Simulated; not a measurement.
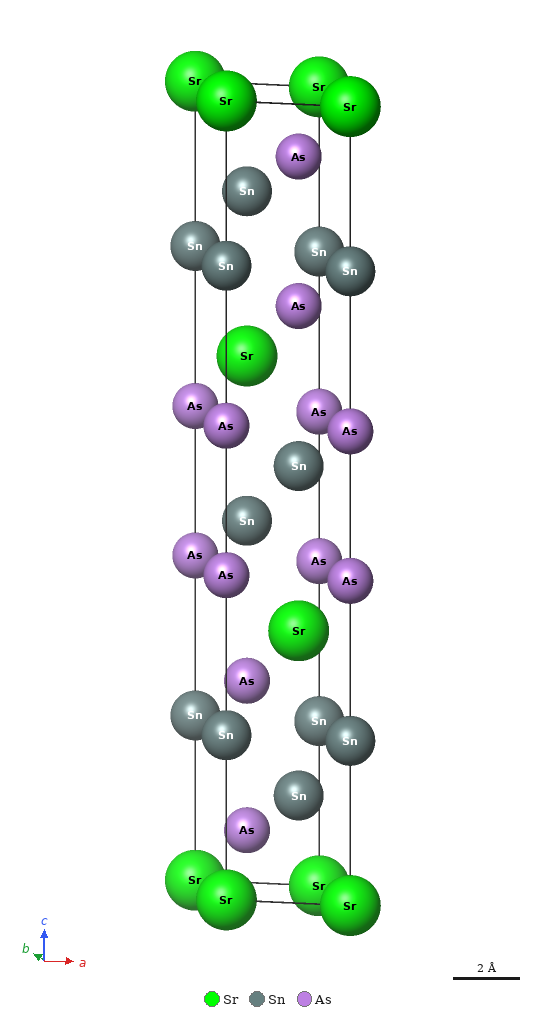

This spheres-only model is shown slightly off an axis. One conventional unit cell is framed, with atoms on its boundary repeated.

The box has a = 3.96 Å, b = 3.96 Å, c = 24.86 Å, α = 90.00°, β = 90.00°, γ = 120.00°.

The composition is SrSn2As2.

Question: What lattice type does the structure have?

Answer: Rhombohedral (trigonal R) lattice; the crystal system is trigonal.

Question: Determine the space group.

Answer: R-3m (No. 166), with Sr on 3a, Sn on 6c and As on 6c.

The structure comes from a structure as deposited in the Crystallography Open Database. Later steps of the study changed the cell or its atoms. The atoms were relaxed in a fixed cell with DFT PBEsol, scalar-relativistic, plane waves, PAW.

At this level of theory the run's own cell isn't at rest (compressed, at 14 GPa), so its distances can differ from those at equilibrium, the more so the softer the solid.

Cost: the PBEsol relaxation behind this (5 atoms in its input) needed 3.9 min on one thread of Arm Neoverse V1, with a peak memory of 0.83 GiB. The host was shared with other jobs. The program was a development build.
